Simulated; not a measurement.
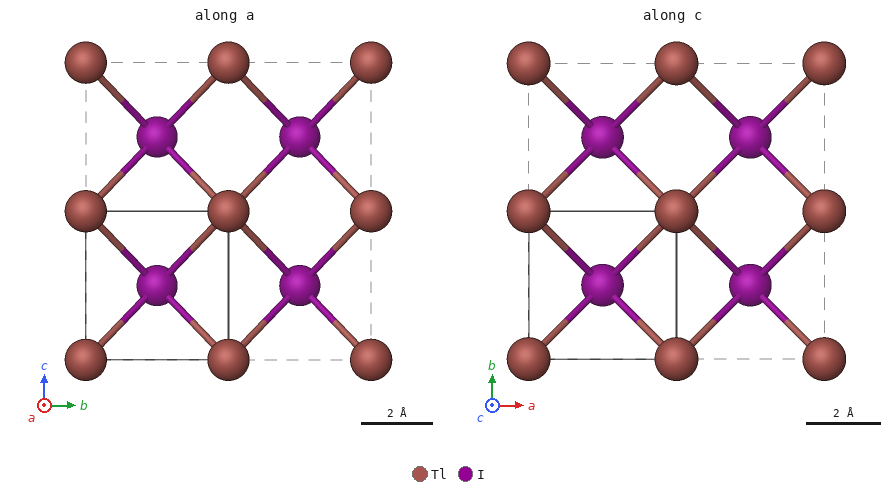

The figure gives a ball-and-stick picture of the atoms, viewed along the a axis and along the c axis. The drawing covers 2×2×2 cells, and the solid lines enclose one conventional unit cell.

TlI, space group P4/mmm (No. 123), a = 4.03 Å, b = 4.03 Å, c = 4.20 Å, α = 90.00°, β = 90.00°, γ = 90.00°.

All computed values are from the program, DFT LDA, scalar-relativistic, plane waves, PAW. Settings: plane waves up to 420 eV, k-grid 6×6×6, Gaussian smearing of 0.05 eV, no spin polarisation.

Question: Metal or not?

Answer: A semiconductor at this level, with a gap of 1.00 eV on the k-mesh (the true edges may lie between mesh points, so the gap can be somewhat smaller).

Question: Under what pressure is the structure?

Answer: The computed pressure is -0.4 GPa (stretched: it would shrink). The stress isn't hydrostatic: its largest component is 1.1 GPa in size.

Its origin is a structure as deposited in the Crystallography Open Database. The cell was then strained or its atoms displaced on purpose. It went into a calculation with the program.

Timing: the LDA single point behind this (2 atoms in its input) needed 3.3 s of wall time on one thread (processor not recorded). The program was a development build.
